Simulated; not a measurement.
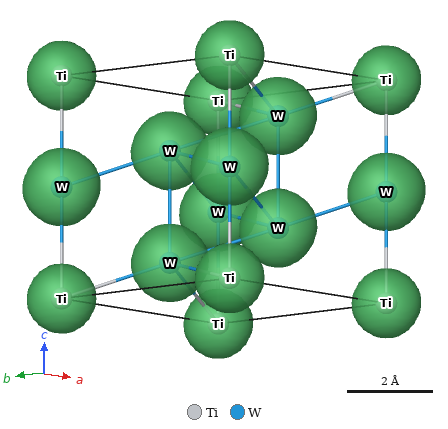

Figure. TiW$_{5}$. Isosurface of the valence pseudo-density at 1 e/Å³ (green), seen at an oblique angle. Sticks mark near contacts.

Space group P-3m1; computed without spin polarisation.

Theory: DFT PBEsol, scalar-relativistic, plane waves, PAW.

In a PAW calculation such maps are meaningful between the atoms, not at the nuclei.

Question: How is the density connected at this value?

Answer: At this value the density breaks into separate islands; it holds about 65 % of the electrons treated as valence (semicore included). It bridges none of the near contacts. It is pinched off along the sampled W–W (2.71 Å) and Ti–W (2.72 Å) contacts. On the grid the lowest density along these lines, outside the cores, is 0.44 e/Å³ (W–W, 2.71 Å) and 0.32 e/Å³ (Ti–W, 2.72 Å).

Timing: the PBEsol cell relaxation behind this (6 atoms in its input) took 2.2 min of wall time on 2 threads of Arm Neoverse V1, with a peak memory of 0.71 GiB. The host was shared, and the program was a development build.
